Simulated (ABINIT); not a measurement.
## Hubbard response calculation of AlCo (part 1 of 4)

The run: hubbard response calculation of AlCo (4 atoms in the cell). Method and program: Kohn-Sham DFT of a periodic cell, LDA, DFT+U, JTH PAW LDA v2.0, spin-polarised (ABINIT 10.8.3).

The structure derives from a Materials Project entry.

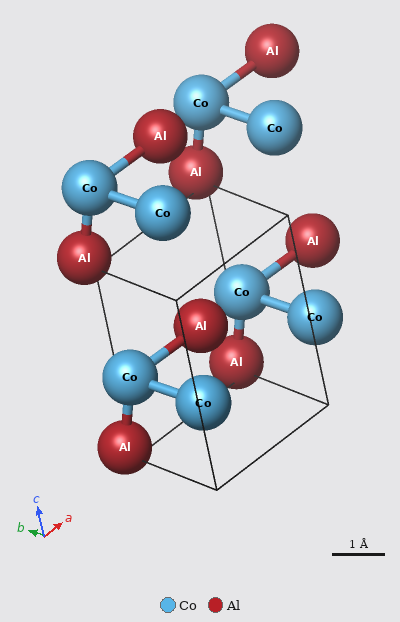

*The structure as given in the input (ball-and-stick view of the cell of the calculation, set on other vectors, repeated 2 × 1 × 2, seen slightly off an axis). An atom can appear more than once, as a periodic image.*

Key numbers

| quantity | value |
| --- | --- |
| outcome | converged |
| space group (tolerance 0.01 Å) | P1 (1) |
| electrons treated | 40 |
| free energy | −8083.1613 eV |
| Fermi energy | 13.421 eV |
| gap on the k-point mesh | none (metallic) |
| net moment of the cell | 0.00 μB |
| pressure | 81.99 GPa |
| largest force (length of the vector) | 25.720 eV/Å |
| hardware | 1 thread of AMD EPYC (Zen 5), 32 GiB of memory available, shared host |
| wall time | 3.4 min |
| peak memory | 0.16 GiB |

Notes

Points of doubt noted for this run: cell small for linear response; cutoff too low for stress; moments collapsed; PAW spheres overlap.

Input file
```
# Datasets
ndtset 3

# Pseudopotentials
pp_dirpath "./"
pseudos "Co.LDA_PW-JTH.xml, Al.LDA_PW-JTH.xml"

# Structure
acell 3*1.0
rprim
    -5.3278999018     0.0000000000    -5.3278999018
     0.0000000000    -5.3278999018    -5.3278999018
    -5.3278999018    -5.3278999018     0.0000000000
ntypat 2
znucl 27 13
natom 4
typat 1 1 2 2
chkprim 0
chksymtnons 0
tolsym 1.0e-6
xred
   0.2653847900   0.2119575100   0.3298179800
   0.7038456400   0.8641274800   0.5105460600
   0.5153847900   0.4619575100   0.5798179800
   0.0153847900   0.9619575100   0.0798179800

# Plane-wave basis
ecut 22.0
pawecutdg 44.0
pawovlp -1

# k points
kptopt 2
ngkpt 4 4 4
nshiftk 1
shiftk 0.0 0.0 0.0

# Exchange and correlation
ixc 7

# Bands and occupations
nband 25
occopt 6
tsmear 0.00367493

# Spin
nsppol 2
spinat
     0.0000000000     0.0000000000     2.0000000000
     0.0000000000     0.0000000000     2.0000000000
     0.0000000000     0.0000000000     0.0000000000
     0.0000000000     0.0000000000     0.0000000000
nsym 1

# DFT+U
usepawu 1
lpawu 2 -1
upawu 0.0 0.0 eV
jpawu 0.0 0.0 eV
dmatpuopt 1

# SCF cycle
nstep 120
tolvrs 1.0e-9

# Output
prteig 0
prtebands 0
prtden 0
prtwf 0

# Linear response
irdwfk 1
macro_uj 1
pawujat 1
pawujv1 -0.1 eV
pawujv2 0.05 eV
pawujv3 0.1 eV
```

File gs.abi
```
# Pseudopotentials
pp_dirpath "./"
pseudos "Co.LDA_PW-JTH.xml, Al.LDA_PW-JTH.xml"

# Structure
acell 3*1.0
rprim
    -5.3278999018     0.0000000000    -5.3278999018
     0.0000000000    -5.3278999018    -5.3278999018
    -5.3278999018    -5.3278999018     0.0000000000
ntypat 2
znucl 27 13
natom 4
typat 1 1 2 2
chkprim 0
chksymtnons 0
tolsym 1.0e-6
xred
   0.2653847900   0.2119575100   0.3298179800
   0.7038456400   0.8641274800   0.5105460600
   0.5153847900   0.4619575100   0.5798179800
   0.0153847900   0.9619575100   0.0798179800

# Plane-wave basis
ecut 22.0
pawecutdg 44.0
pawovlp -1

# k points
kptopt 2
ngkpt 4 4 4
nshiftk 1
shiftk 0.0 0.0 0.0

# Exchange and correlation
ixc 7

# Bands and occupations
nband 25
occopt 6
tsmear 0.00367493

# Spin
nsppol 2
spinat
     0.0000000000     0.0000000000     2.0000000000
     0.0000000000     0.0000000000     2.0000000000
     0.0000000000     0.0000000000     0.0000000000
     0.0000000000     0.0000000000     0.0000000000
nsym 1

# DFT+U
usepawu 1
lpawu 2 -1
upawu 0.0 0.0 eV
jpawu 0.0 0.0 eV
dmatpuopt 1

# SCF cycle
nstep 120
tolvrs 1.0e-9

# Output
prteig 0
prtebands 0
prtden 0
```

Launched with:
```bash
abinit gs.abi > log 2>&1
ln -s gso_WFK runi_DS1_WFK
ln -s gso_WFK runi_DS2_WFK
ln -s gso_WFK runi_DS3_WFK
abinit run.abi > log 2>&1
lruj runo_DS1_LRUJ.nc runo_DS2_LRUJ.nc runo_DS3_LRUJ.nc > lruj.log 2>&1
```

What the program printed
```
.Version 10.8.3 of ABINIT
 DATASET    1 : space group P1 (#  1); Bravais aP (primitive triclinic)
================================================================================
 Values of the parameters that define the memory need for DATASET  1.
     intxc =       0    ionmov =       0      iscf =      17    lmnmax =      18
     lnmax =       6     mgfft =      32  mpssoang =       3    mqgrid =    3001
     natom =       4  nloc_mem =       2    nspden =       2   nspinor =       1
    nsppol =       2      nsym =       1    n1xccc =       1    ntypat =       2
    occopt =       6   xclevel =       1
       mpw =        1506          nfft =       32768          nkpt =          36
 PAW method is used; the additional fine FFT grid is defined by:
   mgfftf=        48    nfftf =    110592
================================================================================
================================================================================

 DATASET    2 : space group P1 (#  1); Bravais aP (primitive triclinic)
================================================================================
 Values of the parameters that define the memory need for DATASET  2.
     intxc =       0    ionmov =       0      iscf =      17    lmnmax =      18
     lnmax =       6     mgfft =      32  mpssoang =       3    mqgrid =    3001
     natom =       4  nloc_mem =       2    nspden =       2   nspinor =       1
    nsppol =       2      nsym =       1    n1xccc =       1    ntypat =       2
    occopt =       6   xclevel =       1
       mpw =        1506          nfft =       32768          nkpt =          36
 PAW method is used; the additional fine FFT grid is defined by:
   mgfftf=        48    nfftf =    110592
================================================================================
================================================================================

 DATASET    3 : space group P1 (#  1); Bravais aP (primitive triclinic)
================================================================================
 Values of the parameters that define the memory need for DATASET  3.
     intxc =       0    ionmov =       0      iscf =      17    lmnmax =      18
     lnmax =       6     mgfft =      32  mpssoang =       3    mqgrid =    3001
     natom =       4  nloc_mem =       2    nspden =       2   nspinor =       1
    nsppol =       2      nsym =       1    n1xccc =       1    ntypat =       2
    occopt =       6   xclevel =       1
       mpw =        1506          nfft =       32768          nkpt =          36
 PAW method is used; the additional fine FFT grid is defined by:
   mgfftf=        48    nfftf =    110592
================================================================================
================================================================================

--------------------------------------------------------------------------------
------------- Echo of variables that govern the present computation ------------
--------------------------------------------------------------------------------
 -outvars: echo values of preprocessed input variables --------
            acell      1.0000000000E+00  1.0000000000E+00  1.0000000000E+00 Bohr
              amu      5.89332000E+01  2.69815390E+01
         atvshift1      -0.00367   -0.00367   -0.00367   -0.00367   -0.00367
                        -0.00367   -0.00367   -0.00367   -0.00367   -0.00367
                         0.00000    0.00000    0.00000    0.00000    0.00000
                         0.00000    0.00000    0.00000    0.00000    0.00000
                         0.00000    0.00000    0.00000    0.00000    0.00000
                         0.00000    0.00000    0.00000    0.00000    0.00000
                         0.00000    0.00000    0.00000    0.00000    0.00000
                         0.00000    0.00000    0.00000    0.00000    0.00000
         atvshift2       0.00184    0.00184    0.00184    0.00184    0.00184
                         0.00184    0.00184    0.00184    0.00184    0.00184
                         0.00000    0.00000    0.00000    0.00000    0.00000
                         0.00000    0.00000    0.00000    0.00000    0.00000
                         0.00000    0.00000    0.00000    0.00000    0.00000
                         0.00000    0.00000    0.00000    0.00000    0.00000
                         0.00000    0.00000    0.00000    0.00000    0.00000
                         0.00000    0.00000    0.00000    0.00000    0.00000
         atvshift3       0.00367    0.00367    0.00367    0.00367    0.00367
                         0.00367    0.00367    0.00367    0.00367    0.00367
                         0.00000    0.00000    0.00000    0.00000    0.00000
                         0.00000    0.00000    0.00000    0.00000    0.00000
                         0.00000    0.00000    0.00000    0.00000    0.00000
                         0.00000    0.00000    0.00000    0.00000    0.00000
                         0.00000    0.00000    0.00000    0.00000    0.00000
                         0.00000    0.00000    0.00000    0.00000    0.00000
          chkprim           0
      chksymtnons           0
           diemix      4.50000000E-01
        dmatpuopt           1
             ecut      2.20000000E+01 Hartree
           irdwfk           1
              ixc           7
           jdtset        1    2    3
           kptopt           2
         kptrlatt        4    0    0      0    4    0      0    0    4
          kptrlen      3.01391532E+01
            lpawu           2      -1
         macro_uj        1
            natom           4
            nband          25
        natvshift        5
           ndtset           3
            ngfft          32      32      32
          ngfftdg          48      48      48
             nkpt          36
           nspden           2
           nsppol           2
            nstep         120
             nsym           1
           ntypat           2
           occopt           6
        pawecutdg      4.40000000E+01 Hartree
          pawovlp     -1.0000000000E+00
           pawujv1    -3.6749322176E-03 Hartree
           pawujv2     1.8374661088E-03 Hartree
           pawujv3     3.6749322176E-03 Hartree
           prtden           0
        prtebands           0
           prteig           0
            prtwf           0
            rprim     -5.3278999018E+00  0.0000000000E+00 -5.3278999018E+00
                       0.0000000000E+00 -5.3278999018E+00 -5.3278999018E+00
                      -5.3278999018E+00 -5.3278999018E+00  0.0000000000E+00
          spgroup           1
           spinat      0.0000000000E+00  0.0000000000E+00  2.0000000000E+00
                       0.0000000000E+00  0.0000000000E+00  2.0000000000E+00
                       0.0000000000E+00  0.0000000000E+00  0.0000000000E+00
                       0.0000000000E+00  0.0000000000E+00  0.0000000000E+00
           tolsym      1.00000000E-06
           tolvrs      1.00000000E-09
           tsmear      3.67493000E-03 Hartree
            typat      1  1  2  2
          usepawu           1
           useylm           1
           xangst     -1.6781165992E+00 -1.5274835546E+00 -1.3458204120E+00
                      -3.4238598549E+00 -3.8757589888E+00 -4.4207484447E+00
                      -3.0878182032E+00 -2.9371851586E+00 -2.7555220160E+00
                      -2.6841499516E-01 -2.9371851586E+00 -2.7555220160E+00
            xcart     -3.1711807798E+00 -2.8865255800E+00 -2.5432319933E+00
                      -6.4701574192E+00 -7.3241230188E+00 -8.3540038321E+00
                      -5.8351307307E+00 -5.5504755309E+00 -5.2071819442E+00
                      -5.0723082893E-01 -5.5504755309E+00 -5.2071819442E+00
             xred      2.6538479000E-01  2.1195751000E-01  3.2981798000E-01
                       7.0384564000E-01  8.6412748000E-01  5.1054606000E-01
                       5.1538479000E-01  4.6195751000E-01  5.7981798000E-01
                       1.5384790000E-02  9.6195751000E-01  7.9817980000E-02
            znucl       27.00000   13.00000

================================================================================

 chkinp: Checking input parameters for consistency, jdtset=   1.

 chkinp: Checking input parameters for consistency, jdtset=   2.

 chkinp: Checking input parameters for consistency, jdtset=   3.

================================================================================
== DATASET  1 ==================================================================

--- !DatasetInfo
iteration_state: {dtset: 1, }
dimensions: {natom: 4, nkpt: 36, mband: 25, nsppol: 2, nspinor: 1, nspden: 2, mpw: 1506, }
cutoff_energies: {ecut:  22.0, pawecutdg:  44.0, }
electrons: {nelect:   4.00000000E+01, charge:   0.00000000E+00, occopt:   6.00000000E+00, tsmear:   3.67493000E-03, }
meta: {optdriver: 0, ionmov: 0, optcell: 0, iscf: 17, paral_kgb: 0, }
...

 Exchange-correlation functional for the present dataset will be:
  LDA: Perdew-Wang 92 LSD fit to Ceperley-Alder data - ixc=7
  J.P.Perdew and Y.Wang, PRB 45, 13244 (1992)

 Real(R)+Recip(G) space primitive vectors, cartesian coordinates (Bohr,Bohr^-1):
 R(1)= -5.3278999  0.0000000 -5.3278999  G(1)= -0.0938456  0.0938456 -0.0938456
 R(2)=  0.0000000 -5.3278999 -5.3278999  G(2)=  0.0938456 -0.0938456 -0.0938456
 R(3)= -5.3278999 -5.3278999  0.0000000  G(3)= -0.0938456 -0.0938456  0.0938456
 Unit cell volume ucvol=  3.0248105E+02 bohr^3
 Angles (23,13,12)=  6.00000000E+01  6.00000000E+01  6.00000000E+01 degrees

 Coarse grid specifications (used for wave-functions):

 getcut: wavevector=  0.0000  0.0000  0.0000  ngfft=  32  32  32
         ecut(hartree)=     22.000   => boxcut(ratio)=   2.01142

 Fine grid specifications (used for densities):

 getcut: wavevector=  0.0000  0.0000  0.0000  ngfft=  48  48  48
         ecut(hartree)=     44.000   => boxcut(ratio)=   2.13343

--- Pseudopotential description ------------------------------------------------
- pspini: atom type   1  psp file is ./Co.LDA_PW-JTH.xml
 Pseudopotential format is: paw10
 basis_size (lnmax)=  6 (lmn_size= 18), orbitals=   0   0   1   1   2   2
 Spheres core radius: rc_sph= 2.10903434
 Shapefunction is SIN type: shapef(r)=[sin(pi*r/rshp)/(pi*r/rshp)]**2
 Radius for shape functions =  1.60384542
 Compensation charge density is not taken into account in XC energy/potential

- pspini: atom type   2  psp file is ./Al.LDA_PW-JTH.xml
 Pseudopotential format is: paw10
 basis_size (lnmax)=  4 (lmn_size=  8), orbitals=   0   0   1   1
 Spheres core radius: rc_sph= 1.90363307
 Shapefunction is SIN type: shapef(r)=[sin(pi*r/rshp)/(pi*r/rshp)]**2
 Radius for shape functions =  1.60786206
 Compensation charge density is not taken into account in XC energy/potential

   8.00214364E+02                                ecore*ucvol(ha*bohr**3)
--------------------------------------------------------------------------------

-inwffil : will read wavefunctions from disk file runi_DS1_WFK

 ******************************************
 DFT+U Method used: FLL
 ******************************************

================================================================================

--- !BeginCycle
iteration_state: {dtset: 1, }
solver: {iscf: 17, nstep: 120, nline: 4, wfoptalg: 10, }
tolerances: {tolvrs: 1.00E-09, }
...

     iter   Etot(hartree)      deltaE(h)  residm     nres2   difmagsph maxmagsph
 ETOT  1  -297.07405835765    -2.971E+02 1.314E-04 1.344E-01 2.304E-06 2.304E-06
 ETOT  2  -297.07455367512    -4.953E-04 7.239E-05 1.199E+00 2.994E-08 2.334E-06
 ETOT  3  -297.07393240584     6.213E-04 4.534E-04 1.950E-02 3.037E-07 2.116E-06
 ETOT  4  -297.07398803850    -5.563E-05 1.168E-04 1.214E-03 2.908E-07 1.954E-06
 ETOT  5  -297.07398737679     6.617E-07 6.752E-05 2.892E-04 2.628E-07 1.691E-06
 ETOT  6  -297.07398779215    -4.154E-07 2.162E-05 5.089E-05 5.813E-07 1.110E-06
 ETOT  7  -297.07398765243     1.397E-07 2.058E-05 5.135E-05 9.471E-08 1.205E-06
 ETOT  8  -297.07398776018    -1.077E-07 9.469E-06 2.401E-04 1.305E-07 1.335E-06
 ETOT  9  -297.07398765213     1.080E-07 9.549E-06 1.203E-05 4.641E-07 8.713E-07
 ETOT 10  -297.07398765615    -4.016E-09 4.456E-06 9.503E-07 6.716E-08 8.065E-07
 ETOT 11  -297.07398765710    -9.554E-10 4.500E-06 9.561E-07 3.114E-08 7.753E-07
 ETOT 12  -297.07398765630     7.965E-10 2.101E-06 5.866E-07 9.393E-08 6.814E-07
 ETOT 13  -297.07398765577     5.385E-10 2.124E-06 6.524E-08 1.217E-07 5.597E-07
 ETOT 14  -297.07398765574     2.171E-11 9.895E-07 1.339E-08 9.876E-08 4.609E-07
 ETOT 15  -297.07398765573     1.660E-11 1.001E-06 8.796E-09 6.887E-08 3.921E-07
 ETOT 16  -297.07398765573     3.411E-13 4.656E-07 1.019E-09 5.962E-08 3.325E-07
 ETOT 17  -297.07398765573     1.535E-12 4.716E-07 7.057E-10 4.362E-08 2.888E-07

 At SCF step   17       nres2   =  7.06E-10 < tolvrs=  1.00E-09 =>converged.

 Cartesian components of stress tensor (hartree/bohr^3)
  sigma(1 1)= -2.06395129E-03  sigma(3 2)=  1.59850206E-03
  sigma(2 2)= -2.51677529E-03  sigma(3 1)=  4.50802526E-04
  sigma(3 3)= -3.76163454E-03  sigma(2 1)= -3.06995598E-04

--- !ResultsGS
iteration_state: {dtset: 1, }
comment   : Summary of ground state results
lattice_vectors:
- [ -5.3278999,   0.0000000,  -5.3278999, ]
- [  0.0000000,  -5.3278999,  -5.3278999, ]
- [ -5.3278999,  -5.3278999,   0.0000000, ]
lattice_lengths: [   7.53479,    7.53479,    7.53479, ]
lattice_angles: [ 60.000,  60.000,  60.000, ] # degrees, (23, 13, 12)
lattice_volume:   3.0248105E+02
convergence: {deltae:  1.535E-12, res2:  7.057E-10, residm:  4.716E-07, diffor: null, }
etotal    :  -2.97073988E+02
entropy   :   0.00000000E+00
fermie    :   4.92926783E-01
cartesian_stress_tensor: # hartree/bohr^3
- [ -2.06395129E-03,  -3.06995598E-04,   4.50802526E-04, ]
- [ -3.06995598E-04,  -2.51677529E-03,   1.59850206E-03, ]
- [  4.50802526E-04,   1.59850206E-03,  -3.76163454E-03, ]
pressure_GPa:   8.1814E+01
xred      :
- [  2.6538E-01,   2.1196E-01,   3.2982E-01, Co]
- [  7.0385E-01,   8.6413E-01,   5.1055E-01, Co]
- [  5.1538E-01,   4.6196E-01,   5.7982E-01, Al]
- [  1.5385E-02,   9.6196E-01,   7.9818E-02, Al]
cartesian_forces: # hartree/bohr
- [  1.66639066E-01,  -4.99433394E-02,   2.68615104E-02, ]
- [ -3.08855444E-01,  -2.84109679E-01,   2.71849726E-01, ]
- [  2.57618780E-02,   2.79957450E-02,   7.68507089E-02, ]
- [  1.16454500E-01,   3.06057274E-01,  -3.75561945E-01, ]
force_length_stats: {min:   8.57523618E-02, max:   5.00012268E-01, mean:   3.15016290E-01, }
...

 Integrated electronic and magnetization densities in atomic spheres:
 ------------------------------------------------------------------------------------------------------------
 Radius=ratsph(iatom), smearing ratsm=  0.0000. Diff(up-dn)=approximate z local magnetic moment.
    Atom    Radius    up_density   dn_density  Total(up+dn)  Diff(up-dn)
    1 Co   2.10903     8.013580     8.013580     16.027160    -0.000000
    2 Co   2.10903     8.265730     8.265730     16.531459    -0.000000
    3 Al   1.90363     0.488807     0.488807      0.977614     0.000000
    4 Al   1.90363     0.759575     0.759575      1.519149     0.000000
```
